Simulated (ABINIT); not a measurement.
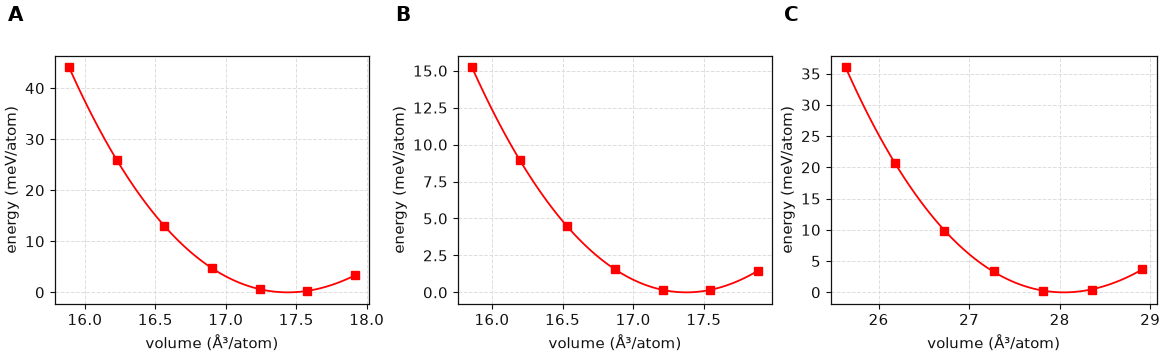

Each panel shows the energy against volume for one of these solids: LiCl, Fm-3m (No. 225); SnSe, Fm-3m (No. 225); SrO, Fm-3m (No. 225).

Method: plane-wave DFT, no spin polarisation; energies at scaled volumes of the given cell, shape and fractions fixed, counted from the fit's minimum, third-order Birch-Murnaghan fit (ABINIT 10.8.3). Level: BP86.

**Match the panels to the solids.**

A is SrO (energy from 0.29 meV/atom to 44.08 meV/atom, V0 17.44 Å³/atom, B0 86.2 GPa); B is LiCl (energy from 0.15 meV/atom to 15.24 meV/atom, V0 17.38 Å³/atom, B0 32.8 GPa); C is SnSe (energy from 0.27 meV/atom to 36.02 meV/atom, V0 28.05 Å³/atom, B0 46.6 GPa).

For LiCl, limits of the calculation: pressures at fixed basis lie under the slope of the energies.

For SnSe, limits of the calculation: pressures at fixed basis lie under the slope of the energies.

For SrO, limits of the calculation: pressures at fixed basis lie under the slope of the energies.

Time and hardware: 3 timed runs behind this (BP86 equation of state; inputs of 2 atoms) needed 63 s to 2.2 min of wall time each, on one thread of various Arm Neoverse and Intel Xeon processors. Launch command: `abinit run.abi > log 2>&1`. The hosts were shared, so the times are rough.
